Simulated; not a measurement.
AlCu3: geometry relaxation (part 1 of 2)

System: AlCu3 (8 atoms in the cell).
Method: DFT LDA, scalar-relativistic, plane waves, PAW, no spin polarisation.

The structure derives from a Materials Project entry. It belongs to a series of runs on one base structure; here: cell and atoms relaxed tightly for response.

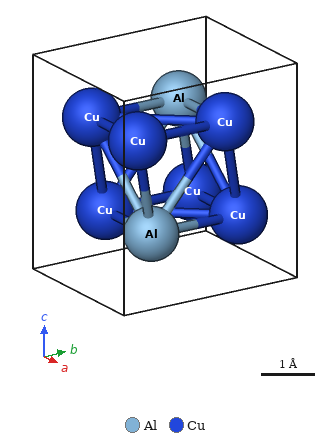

The input geometry (ball-and-stick view of the cell of the calculation, seen slightly off an axis). An atom can appear more than once, as a periodic image.

## Results in brief

| quantity | value |
| --- | --- |
| outcome | converged |
| space group (tolerance 0.01 Å) | P6₃/mmc (194) |
| electrons treated | 120 |
| free energy | −40361.8373 eV |
| Fermi energy | 15.919 eV |
| gap on the k-point mesh | none (metallic) |
| pressure | 0.00 GPa |
| final volume | 92.37 Å³ |
| largest force (length of the vector) at the end | under 0.001 eV/Å |
| final cell | a = 5.083 Å, b = 5.083 Å, c = 4.128 Å, α = 90.00°, β = 90.00°, γ = 120.00° |
| hardware | 2 threads of Intel Xeon @ 2.50GHz (Skylake/Cascade Lake), 192 GiB of memory available, shared host |
| wall time | 95 s (CPU time 3.1 min) |
| peak memory | 0.8 GiB |

## Notes

Results are sensitive to the k-point mesh.

## The input
```yaml
crystal:
  lattice:
    - [5.0805072595, 0.0, 0.0]
    - [-2.5402536297, 4.3998483508, 0.0]
    - [0.0, 0.0, 4.1297761705]
  atoms:
    - { symbol: Al, position: [0.6666666667, 0.3333333333, 0.25] }
    - { symbol: Al, position: [0.3333333333, 0.6666666667, 0.75] }
    - { symbol: Cu, position: [0.3303580442, 0.1651790221, 0.75] }
    - { symbol: Cu, position: [0.8348209779, 0.1651790221, 0.75] }
    - { symbol: Cu, position: [0.8348209779, 0.6696419558, 0.75] }
    - { symbol: Cu, position: [0.6696419558, 0.8348209779, 0.25] }
    - { symbol: Cu, position: [0.1651790221, 0.8348209779, 0.25] }
    - { symbol: Cu, position: [0.1651790221, 0.3303580442, 0.25] }
basis:
  ecutwfc: 420
kpoints:
  mp_grid: { grid: [12, 12, 8] }
hamiltonian:
  xc: lda
scf:
  occupations: { method: fermi_dirac, width: 0.15 }
output:
  forces: true
  stress: true
  eigenvalues: true
relax:
  adjacent_minimum: "off"
  f_tol: 0.001
  max_steps: 60
  cell: { stress_tol: 0.01 }
```

Launched with:
```bash
dft run input.yaml --threads 2 --pin off --max-ram 6144MiB --backend cpu --events-out ev --progress --plain --runs-dir out
```

## Output
```
band count auto-derived: 73 (N_el = 120.0; filled up to band 60; 72 by the electrons, moments and atoms)
Engine: dft, x86_64-unknown-linux-gnu
Pseudopotentials: kind: paw
Pseudopotential: Al, paw, valence charge 3, recommended cutoff 420 eV (normal), Al.paw
Pseudopotential: Cu, paw, valence charge 19, recommended cutoff 420 eV (normal), Cu.paw
Functional definition: SPW92
  exchange = slater_x
  correlation = pw_c
Crystal: 8 atoms, lattice volume = 92.315 Å³
Basis set: ecut = 420 eV, 1831 PW (Γ)
Bands: 73, of which v1, the nominal top of the filled ones, is band 60 counted from 1 (59 counted from 0)
Symmetry: 24 space group operations
Space group: P63/mmc (ITA 194), of the structure as read, at distance tolerance 4.5e-5 Å
k-points: 95 of 1152
Non-local potential: Al, projectors of the file, l = 0: 2, l = 1: 2, l = 2: 1
Non-local potential: Cu, projectors of the file, l = 0: 3, l = 1: 2, l = 2: 3, l = 3: 1
PAW form: soft (Blöchl's): semilocal exchange-correlation on the pseudo side does not see the compensation charge
PAW frozen core: Al, regenerated for the run's functional, and the local potential with it (the file was generated under x = pbe(κ = 0.804, μ = 0.2195149727645171), c = pbe(β = 0.06672455060314922))
PAW frozen core: Cu, regenerated for the run's functional, and the local potential with it (the file was generated under x = pbe(κ = 0.804, μ = 0.2195149727645171), c = pbe(β = 0.06672455060314922))
PAW one-centre angular grid: Al, 110 points (default); XC on 64 Gauss nodes
PAW one-centre angular grid: Cu, 590 points (default); XC on 64 Gauss nodes
Initial density: superposition of atomic densities (neutral atoms: chi_scale 0, normalization atom), corrected by the library's trained network
Initial wavefunctions: pseudopotential atomic-orbital guess
Functional: x = slater, c = lda
SCF iter   1: F=—  HF=-40361.869190 eV  |F-HF|=—  |Δ(HF+E_count)|=         —  Δρ=1.66e-2  dr2=1.05e-1  ethr=1.77e-3  ⟨swp⟩=5.3  Hψ=25164  notcnv=0  defer=61
preconditioner: auto → Kerker (q_TF=auto, 2.850 Å⁻¹)  [metal: Δε(μ)=0.013 eV  Ē_g=9.473 eV  σ=0.150 eV  W_gap=0.02  n_scr=26 (ndim 8)  ℏωp=32.8 eV  f_vac=0.001  D(μ)=2.46/eV (n_scr^D=20)]
SCF iter   2: F=—  HF=-40361.839414 eV  |F-HF|=—  |Δ(HF+E_count)|=   2.98e-2  Δρ=2.29e-3  dr2=4.98e-3  ethr=8.71e-5  ⟨swp⟩=2.0  Hψ=11958  notcnv=0  defer=184
SCF iter   3: F=—  HF=-40361.838031 eV  |F-HF|=—  |Δ(HF+E_count)|=   1.38e-3  Δρ=2.09e-3  dr2=2.50e-3  ethr=4.15e-6  ⟨swp⟩=2.1  Hψ=8992  notcnv=0  defer=184
SCF iter   4: F=—  HF=-40361.837337 eV  |F-HF|=—  |Δ(HF+E_count)|=   6.94e-4  Δρ=3.79e-4  dr2=2.62e-4  ethr=2.09e-6  ⟨swp⟩=1.6  Hψ=7165  notcnv=0  defer=184
SCF iter   5: F=—  HF=-40361.837268 eV  |F-HF|=—  |Δ(HF+E_count)|=   6.86e-5  Δρ=6.91e-5  dr2=8.08e-6  ethr=2.18e-7  ⟨swp⟩=2.2  Hψ=9875  notcnv=0  defer=184
SCF iter   6: F=—  HF=-40361.837258 eV  |F-HF|=—  |Δ(HF+E_count)|=   9.81e-6  Δρ=3.07e-5  dr2=8.95e-7  ethr=6.73e-9  ⟨swp⟩=2.0  Hψ=10122  notcnv=0  defer=184
SCF iter   7: F=—  HF=-40361.837259 eV  |F-HF|=—  |Δ(HF+E_count)|=   1.29e-7  Δρ=1.18e-5  dr2=1.59e-7  ethr=8.33e-11  ⟨swp⟩=8.5  Hψ=30796  notcnv=0
SCF iter   8: F=-40361.837259 eV  HF=-40361.837259 eV  |F-HF|=4.97e-9  |Δ(HF+E_count)|=   4.07e-8  Δρ=2.09e-6  dr2=5.75e-9  ethr=8.33e-11  ⟨swp⟩=4.4  Hψ=21188  notcnv=0
SCF 1 converged in 8 iterations: F = -40361.837259 eV  dr2 = 5.75e-9
  greatest PAW one-centre occupation: 1.000 electrons in one spin orbital (limit 2), on the Cu atom at site 6 (counted from 0), in its partial waves of l = 0
relax step   1: F+E_penalty+E_count = -40361.83725856 eV  Δ(F+E_penalty+E_count) = +0.000e0 eV  max|allowed force component| = 8.170e-4 eV/Å  Δτ_max = 0.0000 Å  P = +0.107 GPa  Ω = 92.315 Å³  (8 SCF iters, dr2 threshold 1.00e-7 eV, accepted)
Crystal: 8 atoms, lattice volume = 92.347 Å³
Initial density: handed on by an earlier stage of this run
Initial wavefunctions: those handed on with the density
iter 1 solved again at ethr=1.59e-8 eV; its pass at ethr=3.10e-3 eV (dr2=1.91e-5 eV) is discarded
SCF iter   1: F=—  HF=-40361.837285 eV  |F-HF|=—  |Δ(HF+E_count)|=         —  Δρ=1.63e-4  dr2=1.77e-5  ethr=1.59e-8  ⟨swp⟩=2.1  Hψ=26063  notcnv=0
preconditioner: auto → Kerker (q_TF=auto, 2.850 Å⁻¹)  [metal: Δε(μ)=0.002 eV  Ē_g=9.521 eV  σ=0.150 eV  W_gap=0.00  n_scr=26 (ndim 8)  ℏωp=32.8 eV  f_vac=0.001  D(μ)=2.44/eV (n_scr^D=20)]
SCF iter   2: F=—  HF=-40361.837283 eV  |F-HF|=—  |Δ(HF+E_count)|=   2.96e-6  Δρ=3.63e-5  dr2=1.43e-6  ethr=1.47e-8  ⟨swp⟩=2.1  Hψ=9003  notcnv=0
SCF iter   3: F=—  HF=-40361.837282 eV  |F-HF|=—  |Δ(HF+E_count)|=   6.26e-7  Δρ=3.02e-5  dr2=9.36e-7  ethr=1.19e-9  ⟨swp⟩=2.0  Hψ=9987  notcnv=0
iter 4 did not close the SCF: its close was put off for the readings that it lacked (scf_convergence_deferred on its scf_iter line)
SCF iter   4: F=-40361.837282 eV  HF=-40361.837282 eV  |F-HF|=1.88e-8  |Δ(HF+E_count)|=   1.61e-7  Δρ=7.69e-6  dr2=5.94e-8  ethr=7.80e-10  ⟨swp⟩=2.3  Hψ=9168  notcnv=0
iter 5 did not close the SCF: its close was put off for the readings that it lacked (scf_convergence_deferred on its scf_iter line)
SCF iter   5: F=-40361.837282 eV  HF=-40361.837282 eV  |F-HF|=2.00e-9  |Δ(HF+E_count)|=   1.01e-8  Δρ=2.14e-6  dr2=5.15e-9  ethr=4.95e-11  ⟨swp⟩=2.0  Hψ=10290  notcnv=0
SCF iter   6: F=-40361.837282 eV  HF=-40361.837282 eV  |F-HF|=4.95e-10  |Δ(HF+E_count)|=  5.09e-10  Δρ=4.59e-7  dr2=4.50e-10  ethr=4.29e-12  ⟨swp⟩=1.5  Hψ=17800  notcnv=0
SCF 2 converged in 6 iterations: F = -40361.837282 eV  dr2 = 4.50e-10
  greatest PAW one-centre occupation: 1.000 electrons in one spin orbital (limit 2), on the Cu atom at site 7 (counted from 0), in its partial waves of l = 0
relax step   2: F+E_penalty+E_count = -40361.83728172 eV  Δ(F+E_penalty+E_count) = -2.316e-5 eV  max|allowed force component| = 5.567e-4 eV/Å  Δτ_max = 0.0000 Å  P = +0.049 GPa  Ω = 92.347 Å³  energy of the carried Pulay correction = -1.975e-5 eV  (6 SCF iters, dr2 threshold 7.85e-8 eV, accepted)
Crystal: 8 atoms, lattice volume = 92.375 Å³
iter 1 solved again at ethr=1.26e-8 eV; its pass at ethr=3.10e-3 eV (dr2=1.51e-5 eV) is discarded
SCF iter   1: F=—  HF=-40361.837290 eV  |F-HF|=—  |Δ(HF+E_count)|=         —  Δρ=1.46e-4  dr2=1.36e-5  ethr=1.26e-8  ⟨swp⟩=2.0  Hψ=26117  notcnv=0
preconditioner: auto → Kerker (q_TF=auto, 2.850 Å⁻¹)  [metal: Δε(μ)=0.005 eV  Ē_g=9.518 eV  σ=0.150 eV  W_gap=0.01  n_scr=26 (ndim 8)  ℏωp=32.8 eV  f_vac=0.001  D(μ)=2.44/eV (n_scr^D=20)]
SCF iter   2: F=—  HF=-40361.837287 eV  |F-HF|=—  |Δ(HF+E_count)|=   2.40e-6  Δρ=4.01e-5  dr2=1.32e-6  ethr=1.13e-8  ⟨swp⟩=2.1  Hψ=9208  notcnv=0
SCF iter   3: F=—  HF=-40361.837287 eV  |F-HF|=—  |Δ(HF+E_count)|=   5.31e-7  Δρ=2.96e-5  dr2=8.00e-7  ethr=1.10e-9  ⟨swp⟩=2.0  Hψ=9934  notcnv=0
SCF iter   4: F=—  HF=-40361.837287 eV  |F-HF|=—  |Δ(HF+E_count)|=   1.38e-7  Δρ=7.80e-6  dr2=5.23e-8  ethr=6.67e-10  ⟨swp⟩=2.3  Hψ=9034  notcnv=0
iter 5 did not close the SCF: its close was put off for the readings that it lacked (scf_convergence_deferred on its scf_iter line)
SCF iter   5: F=-40361.837287 eV  HF=-40361.837287 eV  |F-HF|=3.13e-10  |Δ(HF+E_count)|=  6.11e-10  Δρ=1.57e-6  dr2=2.33e-9  ethr=4.36e-11  ⟨swp⟩=2.0  Hψ=10304  notcnv=0
SCF iter   6: F=-40361.837287 eV  HF=-40361.837287 eV  |F-HF|=3.27e-10  |Δ(HF+E_count)|=   1.39e-9  Δρ=4.59e-7  dr2=4.12e-10  ethr=1.94e-12  ⟨swp⟩=1.6  Hψ=18536  notcnv=0
SCF 3 converged in 6 iterations: F = -40361.837287 eV  dr2 = 4.12e-10
relax step   3: F+E_penalty+E_count = -40361.83728682 eV  Δ(F+E_penalty+E_count) = -5.097e-6 eV  max|allowed force component| = 8.096e-5 eV/Å  Δτ_max = 0.0001 Å  P = +0.001 GPa  Ω = 92.375 Å³  energy of the carried Pulay correction = -3.622e-5 eV  (6 SCF iters, dr2 threshold 2.15e-8 eV, accepted)
Initial wavefunctions: pseudopotential atomic-orbital guess (no wavefunctions were taken with the density)
iter 1 solved again at ethr=2.97e-8 eV; its pass at ethr=3.10e-3 eV (dr2=3.56e-5 eV) is discarded
SCF iter   1: F=—  HF=-40361.837306 eV  |F-HF|=—  |Δ(HF+E_count)|=         —  Δρ=1.53e-6  dr2=6.66e-10  ethr=2.97e-8  ⟨swp⟩=3.0  Hψ=42218  notcnv=0
eigensolver tolerance schedule: the retry pair's looser diagonalisation over-reported the residual by 53480.26 of it (diagonalisation noise at 1.05 of the residual, at the tolerance the schedule requests for it); recorded, not acted on — ethr = c·dr2/N_el stays at c = 1.0e-1
preconditioner: auto → Kerker (q_TF=auto, 2.850 Å⁻¹)  [metal: Δε(μ)=0.005 eV  Ē_g=9.517 eV  σ=0.150 eV  W_gap=0.01  n_scr=26 (ndim 8)  ℏωp=32.8 eV  f_vac=0.001  D(μ)=2.44/eV (n_scr^D=20)]
SCF iter   2: F=—  HF=-40361.837315 eV  |F-HF|=—  |Δ(HF+E_count)|=   9.01e-6  Δρ=7.55e-7  dr2=2.99e-10  ethr=1.00e-12  ⟨swp⟩=3.1  Hψ=16685  notcnv=0
SCF iter   3: F=—  HF=-40361.837315 eV  |F-HF|=—  |Δ(HF+E_count)|=  7.28e-12  Δρ=3.02e-7  dr2=7.30e-11  ethr=1.00e-12  ⟨swp⟩=1.0  Hψ=6935  notcnv=0
SCF iter   4: F=—  HF=-40361.837315 eV  |F-HF|=—  |Δ(HF+E_count)|=  2.18e-11  Δρ=1.28e-7  dr2=1.72e-11  ethr=1.00e-12  ⟨swp⟩=1.0  Hψ=6935  notcnv=0
iter 5 did not close the SCF: its close was put off for the readings that it lacked (scf_convergence_deferred on its scf_iter line)
SCF iter   5: F=-40361.837315 eV  HF=-40361.837315 eV  |F-HF|=2.18e-11  |Δ(HF+E_count)|=  7.28e-12  Δρ=2.54e-8  dr2=4.61e-13  ethr=1.00e-12  ⟨swp⟩=1.0  Hψ=6935  notcnv=0
iter 6 did not close the SCF: its close was put off for the readings that it lacked (scf_convergence_deferred on its scf_iter line)
SCF iter   6: F=-40361.837315 eV  HF=-40361.837315 eV  |F-HF|=7.28e-12  |Δ(HF+E_count)|=    0.00e0  Δρ=1.04e-8  dr2=1.06e-13  ethr=1.00e-12  ⟨swp⟩=1.0  Hψ=6935  notcnv=0
iter 7 did not close the SCF: its close was put off for the readings that it lacked (scf_convergence_deferred on its scf_iter line)
SCF iter   7: F=-40361.837315 eV  HF=-40361.837315 eV  |F-HF|=7.28e-12  |Δ(HF+E_count)|=    0.00e0  Δρ=1.73e-9  dr2=2.56e-15  ethr=1.00e-12  ⟨swp⟩=1.0  Hψ=6935  notcnv=0
iter 8 did not close the SCF: its close was put off for the readings that it lacked (scf_convergence_deferred on its scf_iter line)
SCF iter   8: F=-40361.837315 eV  HF=-40361.837315 eV  |F-HF|=7.28e-12  |Δ(HF+E_count)|=  7.28e-12  Δρ=9.03e-10  dr2=4.66e-16  ethr=1.00e-12  ⟨swp⟩=1.0  Hψ=6935  notcnv=0
SCF iter   9: F=-40361.837315 eV  HF=-40361.837315 eV  |F-HF|=1.46e-11  |Δ(HF+E_count)|=  7.28e-12  Δρ=2.62e-10  dr2=4.45e-17  ethr=1.00e-12  ⟨swp⟩=1.5  Hψ=15161  notcnv=0
SCF 4 converged in 9 iterations: F = -40361.837315 eV  dr2 = 4.45e-17
relax step   4: F+E_penalty+E_count = -40361.83731452 eV  Δ(F+E_penalty+E_count) = -2.770e-5 eV  max|allowed force component| = 8.166e-5 eV/Å  Δτ_max = 0.0000 Å  P = +0.001 GPa  Ω = 92.375 Å³  stress off target by 1.67e-3 GPa  SCF on the basis re-selected at this cell (its energy is not comparable with the rows above)  (9 SCF iters)
```

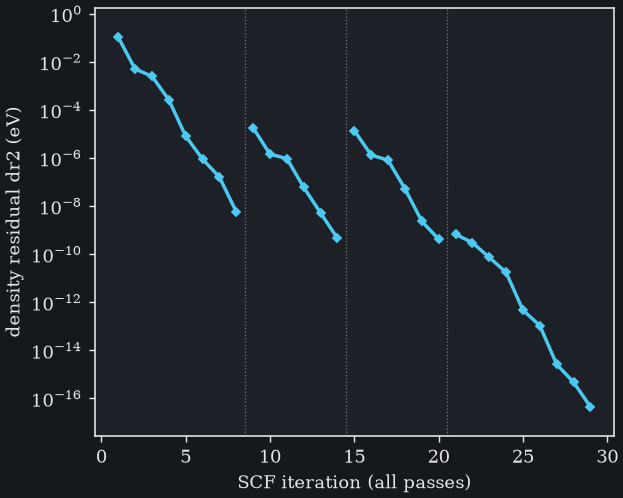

Convergence of the self-consistent field: density residual dr2 against the SCF iteration. The dotted lines part the SCF passes of the relaxation: geometry steps, rejected trials and re-solves on a re-selected basis. The passes take 8, 6, 6 and 9 iterations.

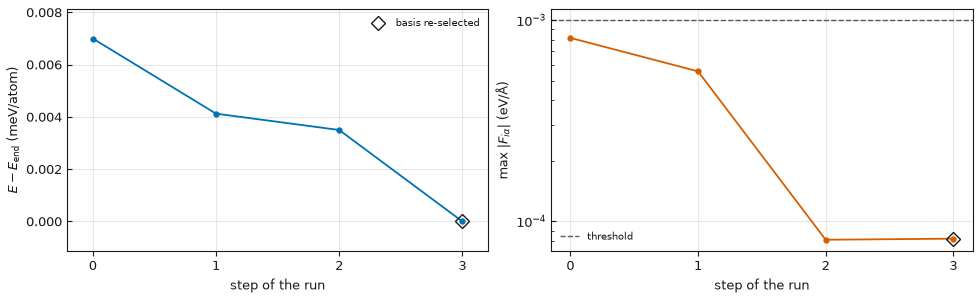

Progress of the relaxation, step by step (the first geometry is step 0 here and step 1 in the log). The atoms keep their places relative to the cell (all moves are under 0.005 Å). Cell: a = b 5.081 → 5.083 Å (+0.1 %), c 4.130 → 4.128 Å (−0.1 %). Volume +0.1 %. The space group stays P6_3/mmc (No. 194). After 2 geometry steps the energy has fallen by next to nothing (0.0 meV per atom). The largest force component goes from 0.00082 to under 0.0001 eV/Å. The pressure goes from 0.11 to 0.00 GPa. A last SCF at the same geometry on a re-selected plane-wave basis shifts the energy by next to nothing (0.0 meV per atom). (Atoms are counted from 1 in the order of the input.)
